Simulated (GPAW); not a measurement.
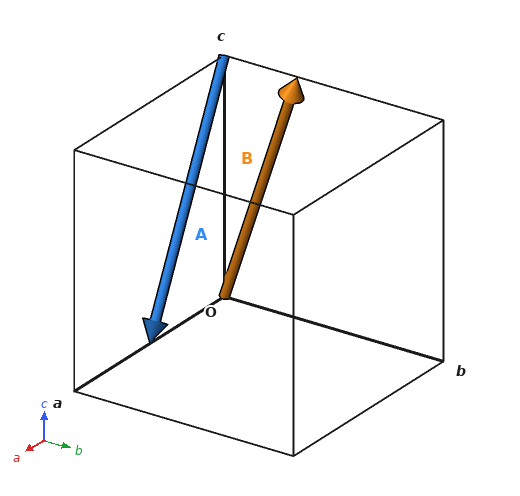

For MnHg, an entry of the Crystallography Open Database, as set up for an electronic-structure calculation: each arrow starts at a corner of the unit cell and ends on its surface; where a tip isn't a corner, dashed lines run from it parallel to the axes. All values are computed from the atomic coordinates in the standard setting (tolerance 0.002 Å).

a = 3.288 Å, b = 3.288 Å, c = 3.313 Å, α = 90.00°, β = 90.00°, γ = 90.00°.

Q: Which lattice directions are drawn?

A: Arrow A runs from (0, 0, 1) to (1/2, 0, 0), so [1 0 −2]; Arrow B runs from (0, 0, 0) to (0, 1/3, 1), so [0 1 3].

Q: How long is the vector ua + vb + wc in each case, and what angles do the directions make?

A: A 7.397 Å; B 10.469 Å. A–B: 148.3°.

Cost: the PBE single point behind this (2 atoms in its input) took 2.1 min (wall time) on one thread of Arm Neoverse N1. The host was shared, so the time is rough.
